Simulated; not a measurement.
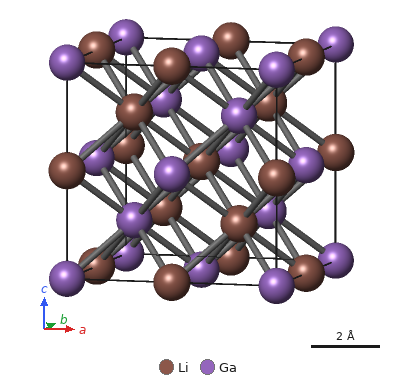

A ball-and-stick rendering, viewed slightly off an axis. Atoms at the boundary of the conventional unit cell (the box) are drawn once for each face, edge or corner they touch.

What is this?

This is LiGa. Space group Fd-3m (No. 227), lattice face-centred cubic. It has 16 atoms to the cell (8 Li, 8 Ga). Li sits among four Li and four Ga in a cubic arrangement (about 2.8 Å to Li, 2.8 Å to Ga). About every Ga there are four Li and four Ga in a cubic arrangement (about 2.8 Å to Li, 2.8 Å to Ga). The bonds build a three-dimensional framework.

The structure was taken from a structure as deposited in the Crystallography Open Database, with elements exchanged, so it need not be a known form of the compound. The cell was then strained or its atoms displaced on purpose. It was run through an electronic-structure code as a DFT input.

Cost: the PBE single point behind this (4 atoms in its input) took 5.6 s of wall time on one thread (processor not recorded). The program was a development build.
